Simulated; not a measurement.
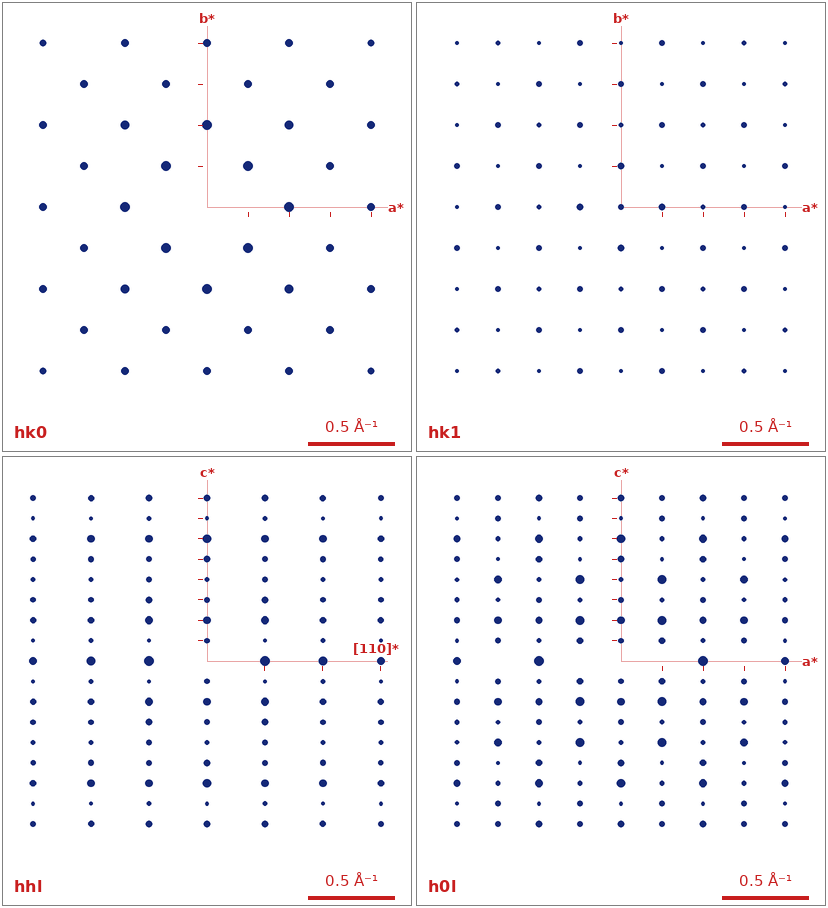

Four undistorted layers of reciprocal space, calculated for a single crystal (X-rays, kinematic |F|², B = 0.5 Å²). Tick marks count the reciprocal lattice steps of the conventional cell along each axis.

Read the reciprocal cell and give the direct cell.

Answer. a* = 0.240, b* = 0.240, c* = 0.119 Å⁻¹; the cell is tetragonal with a = 4.16 Å, c = 8.37 Å.

List the systematic absences.

Answer. Reflections are present only under these conditions. hkl: no condition; hk0: h + k = 2n; h0l: no condition; hhl: no condition; h00: h = 2n; 00l: no condition. The lattice is primitive (P).

Which space groups fit?

Answer. The intensities have Laue symmetry 4/mmm (the hk0 layer shows 4mm, hk1 shows 4mm). With these conditions only P4/nmm (No. 129) fits. The compound is PbBrF. Structure: coordinates from a relaxation with DFT, PAW plane waves, pbe.

Timing: the run behind this (6 atoms in its input) took 2.1 min of wall time on 2 threads (processor not recorded). Command: `dft run input.yaml --threads 2 --pin off --max-ram 3584MiB --backend cpu --events-out ev --progress --plain --runs-dir out`. The program was a development build.
